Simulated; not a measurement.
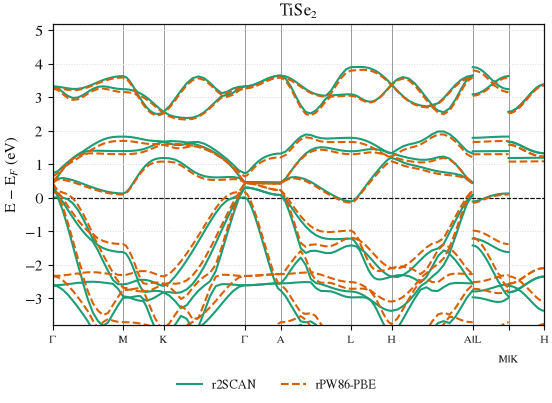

Band structures of CdI2-type TiSe₂, space group P-3m1 (No. 164), 3 atoms in the cell (a = 3.536 Å, c = 6.004 Å (hexagonal axes)), by two methods on the same cell. Each is counted from its own Fermi level.

What changes from one method to the other?

Answer. Both give a metal. Levels within 1 eV of the Fermi level differ by 0.08 eV on average and by 0.24 eV at most (at L). Filled levels 1 to 5 eV under it lie 0.27 eV deeper on average in r2SCAN than in rPW86-PBE.

Settings. r2SCAN: built-in PAW, no spin polarisation, no spin-orbit coupling, 9×9×5 k mesh, 500 eV cutoff, Fermi-Dirac smearing of 0.05 eV. rPW86-PBE: built-in PAW, no spin polarisation, no spin-orbit coupling, 9×9×5 k mesh, 420 eV cutoff, Fermi-Dirac smearing of 0.05 eV.

The cell is at 5 GPa in rPW86-PBE and 1 GPa in r2SCAN. Spin-orbit coupling is left out, which matters for Se. The PAW data sets were made with another functional.

Wall-clock times with 3 atoms in the input: rPW86-PBE band structure, 11 s; r2SCAN band structure, 17 s. They ran on 2 threads of Intel Xeon at 2.5 GHz (Skylake/Cascade Lake). Each time covers all that its run computed. The hosts were shared, and the program was a development build.
